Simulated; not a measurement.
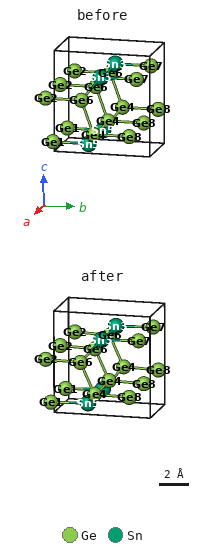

The structure of crystalline SnGe3 (set up in P2/m) before (top) and after (bottom) a relaxation, at one scale.

A ball-and-stick model of the cell of the calculation, repeated 2 × 1 × 1 with one cell outlined, seen slightly off an axis.

Case: 2 of 8 Ge sites taken by Sn, cell and atoms relaxed.

Computed with DFT PBE, scalar-relativistic, plane waves, PAW.

Input
```yaml
crystal:
  lattice:
    - [2.1084458682, 3.6519353688, 0.0]
    - [0.0, 0.0, 6.9478898109]
    - [6.3253376047, -3.6519353688, 0.0]
  atoms:
    - { symbol: Ge, position: [0.5, 0.0627425878, 0.1666666667] }
    - { symbol: Ge, position: [0.0, 0.0627425878, 0.6666666667] }
    - { symbol: Sn, position: [0.5, 0.5627425878, 0.8333333333] }
    - { symbol: Ge, position: [0.0, 0.5627425878, 0.3333333333] }
    - { symbol: Sn, position: [0.5, 0.4372574122, 0.1666666667] }
    - { symbol: Ge, position: [0.0, 0.4372574122, 0.6666666667] }
    - { symbol: Ge, position: [0.5, 0.9372574122, 0.8333333333] }
    - { symbol: Ge, position: [0.0, 0.9372574122, 0.3333333333] }
basis:
  ecutwfc: 420
kpoints:
  mp_grid: { grid: [8, 6, 6] }
hamiltonian:
  xc: pbe
scf:
  occupations: { method: gaussian, width: 0.1 }
output:
  forces: true
  stress: true
  eigenvalues: true
  write_density: true
  write_potential: true
  elf: true
  volumetric_format: npy
relax:
  adjacent_minimum: "off"
  f_tol: 0.015
  max_steps: 60
  cell: { stress_tol: 0.15 }
```

Run as
```bash
dft run input.yaml --threads 1 --pin off --max-ram 2560MiB --backend cpu --events-out ev --progress --plain --runs-dir out
```

Question: What changed between the two?

Answer: The run was cut off at its time limit before it had confirmed the relaxation, so the last structure need not be the relaxed one. The largest moves relative to the cell, 0.14 Å, are those of Ge1 and Ge7. Ge1 goes roughly along −b. Largest moves by element: Ge 0.14 Å, Sn 0.13 Å. Cell: a 4.217 → 4.233 Å (+0.4 %), b 6.948 → 6.985 Å (+0.5 %), c 7.304 → 7.342 Å (+0.5 %), α 90.0° → 90.2°. Volume +1.5 %. Among the contacts that change: Sn3–Sn5 2.586 → 2.864 Å, Ge4–Ge6 2.586 → 2.465 Å, Ge1–Sn5 2.602 → 2.707 Å, Ge2–Ge6 2.602 → 2.528 Å. Among the angles between lasting bonds that change: Ge2–Ge6–Ge4 109.7° → 116.3°, Ge1–Ge7–Sn3 109.7° → 105.3°, Sn3–Ge6–Ge4 109.2° → 105.1°. The space group stays P2/m (No. 10). After 2 geometry steps the energy has fallen by 50.5 meV per atom. The largest force component goes from 1.3 to 0.32 eV/Å. Pressure: 1.15 GPa at the start and −0.44 GPa at the end.

Cost: the PBE cell relaxation behind this (8 atoms in its input) was stopped at its time limit after 8.2 min of wall time on one thread of AMD EPYC 7R43 (Zen 3), with a peak memory of 1.2 GiB. The host was shared, so the time is rough. The program was a development build.
